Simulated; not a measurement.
A series of calculations on CrI$_{2}$

### Relaxation

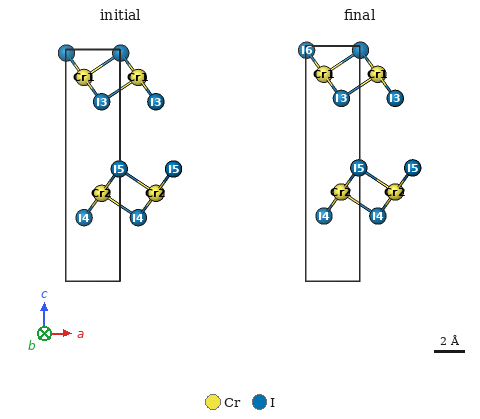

The structure of a crystal of CrI₂ (built on the CrI2-type type) before (left) and after (right) a relaxation, at one scale.

A ball-and-stick model of the cell of the calculation, repeated 2 × 1 × 1 with one cell outlined, seen along the b axis.

Case: volume × 1.070.

Method: DFT PBE, scalar-relativistic, plane waves, PAW.

Input file:
```yaml
crystal:
  lattice:
    - [2.1170705648, -3.5331976386, 0.0]
    - [2.1170705648, 3.5331976386, 0.0]
    - [0.0, 0.0, 15.5136465355]
  atoms:
    - { symbol: Cr, position: [0.3372384155, 0.6627615845, 0.8796294433], spin: 4.03 }
    - { symbol: Cr, position: [0.6627615845, 0.3372384155, 0.3796294433], spin: 4.03 }
    - { symbol: I, position: [0.6614664849, 0.3385335151, 0.7747112371] }
    - { symbol: I, position: [0.3385335151, 0.6614664849, 0.2747112371] }
    - { symbol: I, position: [0.9869114872, 0.0130885128, 0.4846593197] }
    - { symbol: I, position: [0.0130885128, 0.9869114872, -0.0153406803] }
basis:
  ecutwfc: 420
  ecutrho_ratio: 4
kpoints:
  mp_grid: { grid: [8, 8, 2] }
hamiltonian:
  xc: pbe
scf:
  occupations: { method: gaussian, width: 0.05 }
output:
  forces: true
  stress: true
  eigenvalues: true
  populations: true
magnetization:
  spin_polarized: true
relax:
  f_tol: 0.01
  max_steps: 40
  cell: { stress_tol: 0.1, fix: [volume] }
```

Run as
```bash
dft run input.yaml --threads 4 --pin off --max-ram 7168MiB --backend cpu --events-out ev --progress --plain --runs-dir out
```

What changed between the two?

Over 3 accepted moves (4 points after the start) the energy falls by 2.6 meV per atom. Largest force component: 0.15 eV/Å at the start, 0.0076 eV/Å at the end. Pressure: −0.82 GPa at the start and −0.14 GPa at the end. At 1 point the geometry stayed and the basis and grid were re-selected for the new cell (energy shift of less than 0.05 meV per atom at most each time). The largest moves relative to the cell, 0.043 Å, are those of I5 and I6. I6 goes along [1 −1 −2]. By element the largest moves are I 0.043 Å, Cr 0.005 Å. The drawn cell changes at constant volume: a = b 4.119 → 4.085 Å (−0.8 %), c 15.514 → 15.749 Å (+1.5 %), γ 118.1° → 118.0°. Some distances before and after: Cr1–I3 2.810 → 2.781 Å, Cr1–I3 (another image) 2.945 → 2.924 Å. The space group stays Cmc2_1 (No. 36). The run took 89 s on 4 threads of Intel(R) Xeon(R) 6975P-C (Granite Rapids), on a shared host, peak memory 1.3 GiB.

Limits of the set-up: without a dispersion correction the spacing of layers or molecules that only dispersion holds together is unreliable.

### Relaxation

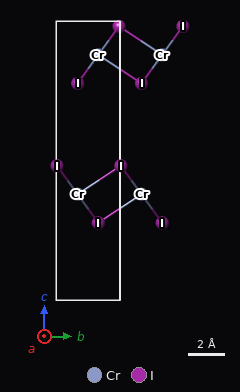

Starting structure of solid CrI₂ (built on the CrI2-type type). A ball-and-stick model of the cell of the calculation, repeated 1 × 2 × 1 with one cell outlined, seen along the a axis.

Case: volume × 1.100.

Level of theory: DFT PBE, scalar-relativistic, plane waves, PAW.

The input:
```yaml
crystal:
  lattice:
    - [2.1244547067, -3.532835695, 0.0]
    - [2.1244547067, 3.532835695, 0.0]
    - [0.0, 0.0, 15.8948029734]
  atoms:
    - { symbol: Cr, position: [0.337966518, 0.662033482, 0.8796416489], spin: 4.03 }
    - { symbol: Cr, position: [0.662033482, 0.337966518, 0.3796416489], spin: 4.03 }
    - { symbol: I, position: [0.6617144687, 0.3382855313, 0.7773596811] }
    - { symbol: I, position: [0.3382855313, 0.6617144687, 0.2773596811] }
    - { symbol: I, position: [0.985717356, 0.014282644, 0.4819986701] }
    - { symbol: I, position: [0.014282644, 0.985717356, -0.0180013299] }
basis:
  ecutwfc: 420
  ecutrho_ratio: 4
kpoints:
  mp_grid: { grid: [8, 8, 2] }
hamiltonian:
  xc: pbe
scf:
  occupations: { method: gaussian, width: 0.05 }
output:
  forces: true
  stress: true
  eigenvalues: true
  populations: true
magnetization:
  spin_polarized: true
relax:
  f_tol: 0.01
  max_steps: 40
  cell: { stress_tol: 0.1, fix: [volume] }
```

Run as
```bash
dft run input.yaml --threads 4 --pin off --max-ram 7168MiB --backend cpu --events-out ev --progress --plain --runs-dir out
```

Question: What does the optimiser find from here?

Answer: After 3 accepted moves (4 points after the start) the energy has fallen by 17.2 meV per cell of the calculation. The largest force component goes from 0.15 to 0.0083 eV/Å. The pressure goes from −0.84 to −0.14 GPa. The SCF was repeated once at an unchanged geometry on a basis and grid sized afresh for the cell, which shifted the energy by less than 0.05 meV per cell of the calculation at most. The largest moves relative to the cell, 0.044 Å, are those of I5 and I6. I5 goes along [−1 1 −2]. By element the largest moves are I 0.044 Å, Cr 0.005 Å. The drawn cell changes at constant volume: a = b 4.122 → 4.084 Å (−0.9 %), c 15.895 → 16.174 Å (+1.8 %), γ 118.0° → 117.8°. Near-neighbour distances that change, for instance: Cr1–I3 2.806 → 2.776 Å, Cr1–I3 (another image) 2.951 → 2.928 Å. The space group stays Cmc2_1 (No. 36). The run took 92 s on 4 threads of Intel(R) Xeon(R) 6975P-C (Granite Rapids), on a shared host, peak memory 1.3 GiB.

History of the run:

| step | E − E(0), meV/atom | largest force component, eV/Å | pressure, GPa | note |
| --- | --- | --- | --- | --- |
| 0 | 0.00 | 0.1533 | -0.84 |  |
| 1 | -1.75 | 0.0908 | -0.02 |  |
| 2 | -2.65 | 0.0068 | -0.19 |  |
| 3 | -2.87 | 0.0083 | -0.14 |  |
| 4 | -2.87 | 0.0083 | -0.14 | same geometry, new basis |

The end point in the same view:

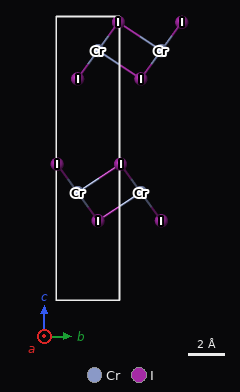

Limits of the set-up: without a dispersion correction the spacing of layers or molecules that only dispersion holds together is unreliable.

### A change

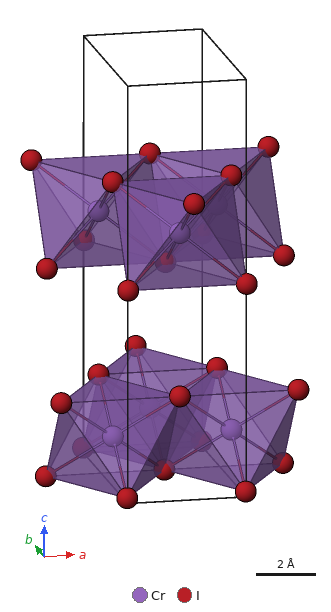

The starting point is a crystal of CrI2 (built on the CrI2-type type). The picture is a polyhedral view of the conventional cell (2 times the calculation's cell), seen slightly off an axis. Lengths and directions refer to the drawn axes.

Method: DFT PBE, scalar-relativistic, plane waves, PAW. Settings: plane-wave cutoff 420 eV; k-point mesh 8 × 8 × 2; occupations gaussian; smearing width 0.05 eV; collinear spin.

Now this is done to it. The cell is strained by +1.0 % along a and none across it (volume +1.0 %), the atoms keeping their fractional coordinates. No relaxation follows.

### Predict the response.

Some distances before and after: Cr–I 2.909 → 2.923 Å. The space group stays Cmc2_1 (No. 36). The energy changes by less than 1 meV per atom. The pressure goes from 0.0 to −0.3 GPa. The largest forces, 0.044 eV/Å, act on 4 I atoms of the calculation's cell. The absolute magnetisation per cell goes from 8.38 to 8.40 μB (net moment 8.00 and 8.00 μB).

Limits of the set-up: without a dispersion correction the spacing of layers or molecules that only dispersion holds together is unreliable.
